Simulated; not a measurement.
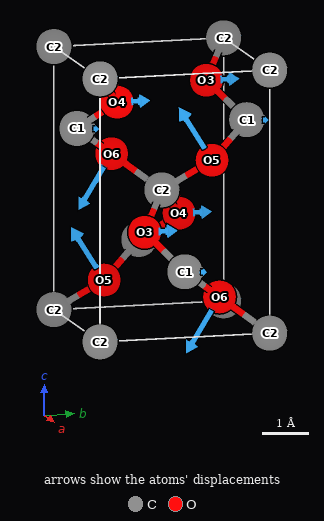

The lowest optical mode of crystalline CO₂, space group I-42d (No. 122), at the zone centre. The blue arrows are the displacements of the atoms (eigenvector over the root of the mass), of arbitrary overall length and sign. Style: ball-and-stick. Shown: the conventional cell (2 times the calculation's cell), slightly off an axis. Lengths and directions refer to the drawn axes.

Level of theory: DFT LDA, scalar-relativistic, plane waves, PAW.

The input:
```yaml
crystal:
  lattice:
    - [-1.9342443958, 1.9342443958, 2.9473050371]
    - [1.9342443958, -1.9342443958, 2.9473050371]
    - [1.9342443958, 1.9342443958, -2.9473050371]
  atoms:
    - { symbol: C, position: [0.75, 0.25, 0.5] }
    - { symbol: C, position: [0.0, 0.0, 0.0] }
    - { symbol: O, position: [0.7059045237, 0.125, 0.0809045237] }
    - { symbol: O, position: [0.0440954763, 0.625, 0.9190954763] }
    - { symbol: O, position: [0.375, 0.2940954763, 0.4190954763] }
    - { symbol: O, position: [0.875, 0.9559045237, 0.5809045237] }
basis:
  ecutwfc: 420
kpoints:
  mp_grid: { grid: [8, 8, 8] }
hamiltonian:
  xc: lda
scf:
  occupations: { method: fixed }
output:
  eigenvalues: true
phonons:
  method: dfpt
  dielectric: true
  rigid_motions: translations
  raman: true
  eigenvectors: true
```

Command:
```bash
dft run input.yaml --threads 2 --pin off --max-ram 6144MiB --backend cpu --events-out ev --progress --plain --runs-dir out
```

Frequencies are those without the non-analytic (LO–TO) term.

> Is this crystal at a minimum with respect to the drawn distortion?

Yes: this softest mode has a real frequency, and so have all others here. That speaks for this wave vector alone: the rest of the zone wasn't checked in this run. This is the E mode (doubly degenerate; one member of the set is drawn) at 355 cm⁻¹, the lowest optical level, infrared- and Raman-active by symmetry. It mainly bends the C–O bonds; the kinetic energy is shared as O 98 %, C 2 %. Its infrared intensity is 0.52 (D/Å)²/amu for the set.

Time and hardware: the LDA phonon run behind this took 12 min (wall time) on 2 threads of Intel Xeon at 2.5 GHz (Skylake/Cascade Lake), with a peak memory of 1.5 GiB. The host was shared with other jobs. The program was a development build.
